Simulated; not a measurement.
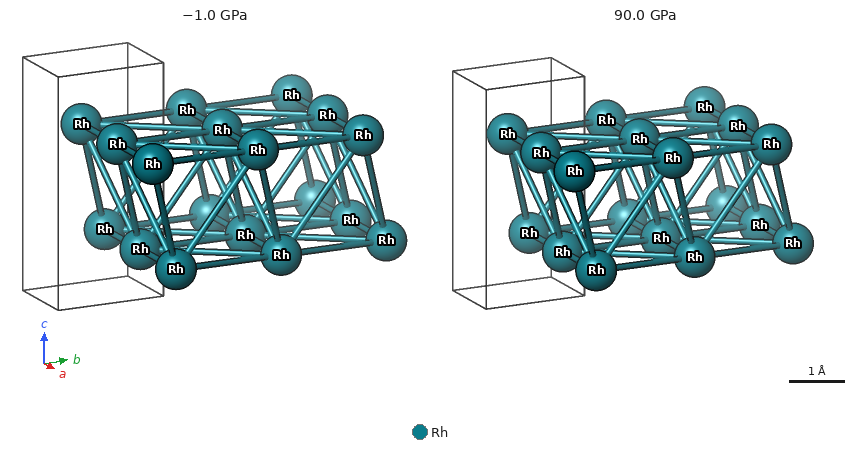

Crystalline Rh (set up in P6_3/mmc), relaxed (cell and atoms) at several target pressures. The picture shows the first and the last member. The picture is a ball-and-stick view of the cell of the calculation, repeated 3 × 3 × 1 with one cell outlined, seen slightly off an axis.

Computed with an electronic-structure code: DFT PBEsol, scalar-relativistic, plane waves, PAW. Set-up: plane-wave cutoff 420 eV; k-point mesh 18 × 18 × 10; occupations gaussian; smearing width 0.1 eV; no spin polarisation; cell and atoms relaxed; force threshold 0.008 eV/Å.

| pressure (GPa) | volume (Å³/atom) | a (Å) | c (Å) |
| --- | --- | --- | --- |
| −1.0 | 13.599 | 2.692 | 4.334 |
| 0.0 | 13.551 | 2.689 | 4.329 |
| 1.0 | 13.507 | 2.686 | 4.324 |
| 4.0 | 13.375 | 2.677 | 4.311 |
| 12.0 | 13.056 | 2.655 | 4.278 |
| 25.0 | 12.621 | 2.624 | 4.232 |
| 50.0 | ? | ? | ? |
| 90.0 | 11.202 | 2.520 | 4.074 |

Question: Fill in the missing row.

Answer: Murnaghan's form V = V₀(1 + B′P/B₀)^(−1/B′), with V₀ = 13.551 Å³ from the row at zero pressure, fits the other rows with B₀ = 297 GPa and B′ = 4.55 (largest miss 0.002 Å³). At 50.0 GPa it gives 13.551 × (1 + 4.55 × 50.0/297)^(−1/4.55) = 11.959 Å³ per atom. The calculation gives 11.965 Å³/atom (a = 2.577 Å, c = 4.161 Å). The estimate is 0.006 Å³/atom too low. From the first member to the last: Rh–Rh 2.692 → 2.520 Å, Rh–Rh 2.667 → 2.503 Å.

The whole series:

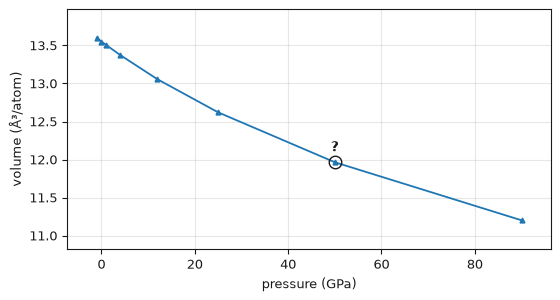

Whether another phase lies lower wasn't checked.

Time and hardware: 8 of the runs behind this (inputs of 2 atoms) took 9.2 to 14 s of wall time each (median 12 s), on one thread of AMD EPYC 9R45 (Zen 5) or Intel Xeon 6975P-C (Granite Rapids). Among them: PBEsol cell relaxation, 11 s. Launch command of the longest: `dft run input.yaml --threads 1 --pin off --max-ram 2560MiB --backend cpu --events-out ev --progress --plain --runs-dir out`. The hosts were shared with other jobs. The program was a development build.
